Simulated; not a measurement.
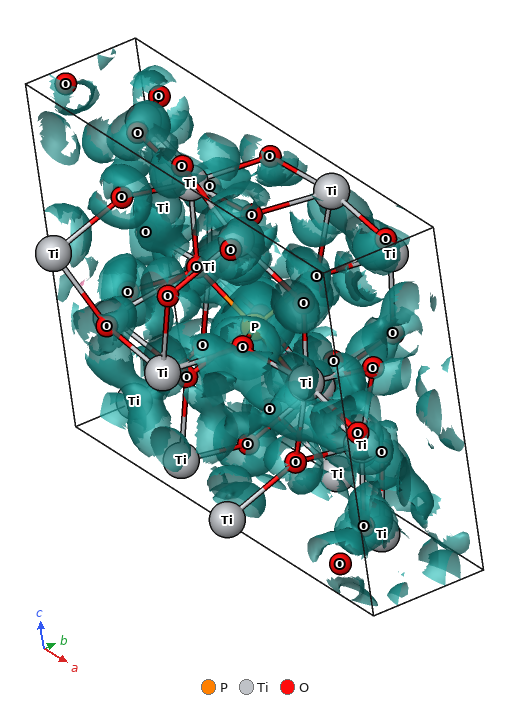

*P on a titanium site in TiO2 (48-site supercell, charge +1 at the neutral defect's positions). Change of density from the neutral defect, for each electron removed, positive where density is lost: teal surfaces at +0.003 and pink ones at −0.003 1/Å³, in the supercell (defect at the centre) seen slightly off an axis (the regions close to the nuclei are left out). Cores are masked to 0.8 Å (P), 1.0 Å (Ti) and 0.6 Å (O).*

Host space group Pbcn; k mesh 2×2×2, Gaussian smearing of 0.05 eV; spin-polarised; the charge is compensated by a uniform background, with no correction for the cell's size. Periodic copies of the defect are only 8.7 Å apart, so its states may overlap. The defect started at one place with small seeded moments; other sites and spin states weren't tried.

Computed with an electronic-structure code, DFT PBE, scalar-relativistic, plane waves, PAW.

Core electrons are frozen (PAW), so the fields are smoothed inside the atomic spheres.

Q: Where does the charge come from or go?

A: The map is the change of the whole density, so it holds the host's screening as well as the carrier: under 10 % of it stands above the even share that like atoms far from the site hold, and about 15 % lies on the seven atoms within 1.9 Å of the site, out of 48.
Shares are sums over atomic cells sized by the Bader volumes.
Neither charge state keeps a moment in this calculation; in the one with an odd electron count both spins share partly filled bands, which isn't shown to be the ground state.
The neutral cell has no gap at its Fermi level: its highest electrons sit in a partly filled band, so moments needn't be whole; PBE's narrow gaps, its spreading of carriers and the small cell can add to this.

Cost: 4 timed runs behind this (inputs of 48 atoms) took 7.2 s to 6.9 min of wall time each, on 4 threads of Intel Xeon Platinum 8488C (Sapphire Rapids). Launch command: `dft run input.yaml --threads 4 --pin off --max-ram 10240MiB --backend cpu --events-out ev --progress --plain --runs-dir out`. The machines were shared with other jobs. The program was a development build.
